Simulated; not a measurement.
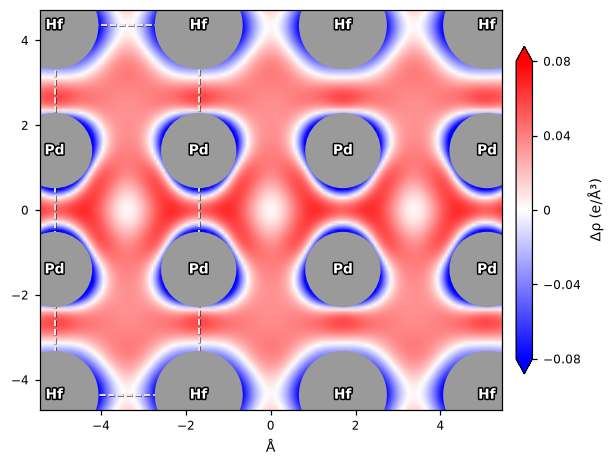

Figure. HfPd2. Deformation density (self-consistent density less superposed neutral spherical atoms): a map on the (100) plane of the conventional cell, with grey discs over the atomic cores. Cores are masked to 1.0 Å (Hf) and 0.9 Å (Pd).

Space group I4/mmm; the calculation finds a residual pressure of about 4 GPa at this fixed cell. The cell comes from a database of computed structures, not from a measurement.

Computed with DFT PBE, scalar-relativistic, plane waves, PAW.

Core electrons are frozen (PAW), so the fields are smoothed inside the atomic spheres.

```
Hf Pd
1.0
     3.39926    0.00000    0.00000
     0.00000    3.39926    0.00000
     0.00000    0.00000    8.71417
Hf Pd
2 4
Cartesian
  0.0000 0.0000 0.0000
  1.6996 1.6996 4.3571
  0.0000 0.0000 2.9544
  1.6996 1.6996 7.3115
  1.6996 1.6996 1.4027
  0.0000 0.0000 5.7598
```

### Where does charge go when the atoms form this crystal?

Hf–Pd (2.78 Å): Δρ is +0.06 e/Å³ at the midpoint (this contact isn't in the plane drawn). Pd–Pd (2.81 Å): Δρ is +0.05 e/Å³ at the midpoint. Hf–Hf (3.40 Å): Δρ is about zero at the midpoint. Over the whole cell, outside the masked cores, the largest gain, 0.07 e/Å³, lies 1.6 Å from a palladium nucleus and 1.7 Å from a hafnium one, and the largest loss lies at the edge of the masked core of Pd. The rearranged charge, half the integral of |Δρ|, is about 0.38 e an atom.

### Does the calculation give a gap?

It is metallic at this level of theory.

The run behind this (3 atoms in its input) took 44 s of wall time on one thread of Arm Neoverse N1, with a peak memory of 0.42 GiB. The command was `dft run input.yaml --threads 1 --pin off --max-ram 2560MiB --backend cpu --events-out ev --progress --plain --runs-dir out`. The host was shared with other jobs. The program was a development build.
